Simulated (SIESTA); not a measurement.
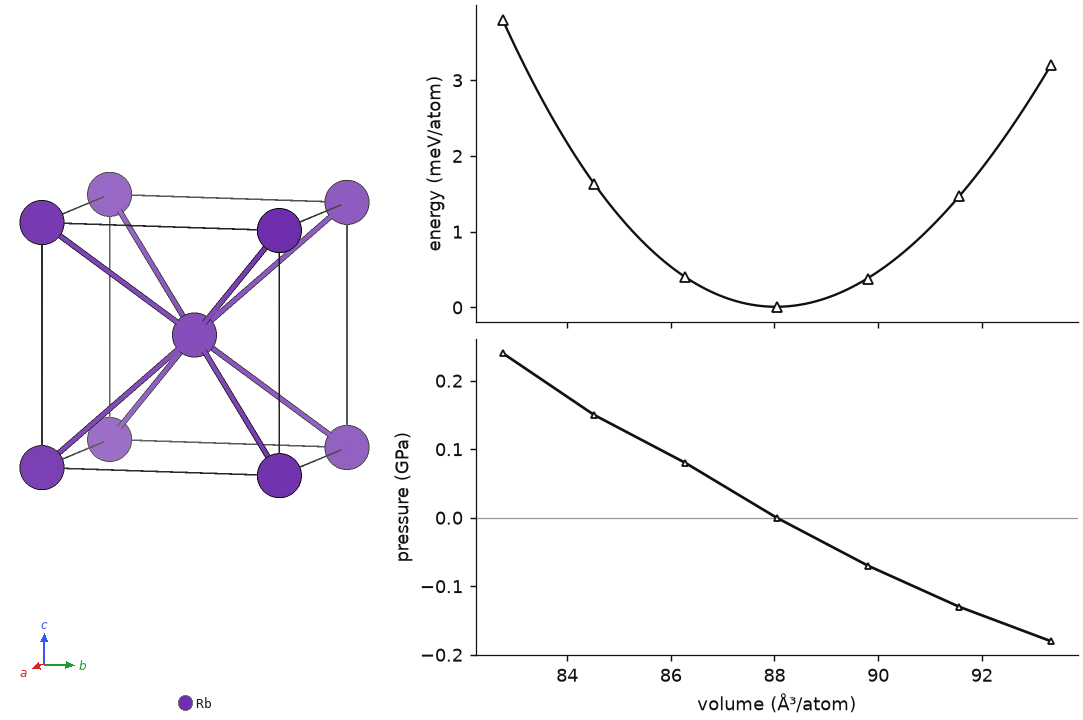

Figure. Energy and pressure against volume for Rb, space group Im-3m (No. 229). The conventional cell is drawn beside the plot.

A third-order Birch–Murnaghan fit gives V0 = 88.03 Å³/atom, B0 = 3.5 GPa and B′ = 3.6. The energy is 3.80 meV/atom at volume 82.76 Å³/atom and 3.20 meV/atom at 93.33 Å³/atom; the lowest computed point is at volume 88.04 Å³/atom (0.00 meV/atom), and no other minimum shows. The pressure falls from 0.24 GPa at volume 82.76 Å³/atom to −0.18 GPa at 93.33 Å³/atom, and changes sign near 88.0 Å³/atom.

Calculation (SIESTA 5.4.2): DFT in numerical atomic orbitals with pseudopotentials, no spin polarisation; energies at scaled volumes of the given cell, shape and fractions fixed, counted from the fit's minimum, third-order Birch-Murnaghan fit. Level: PBE.

k mesh 7×7×7; occupations Fermi–Dirac; smearing width 0.05 eV; potentials PseudoDojo 0.4 standard, converted to PSML, two zetas on semicore shells; program settings basis DZP, mesh cutoff 500 Ry.

Cell as given: a = 4.854 Å, b = 4.854 Å, c = 4.854 Å, α = 109.47°, β = 109.47°, γ = 109.47°; 1 atom.

Keep in mind: mulliken charges mean little with such far-reaching orbitals.

Timing: a run of the PBE equation of state behind this took 3.1 min of wall time on one thread of Intel Xeon at 2.5 GHz (Skylake/Cascade Lake). The host was shared with other jobs, which can slow a run.
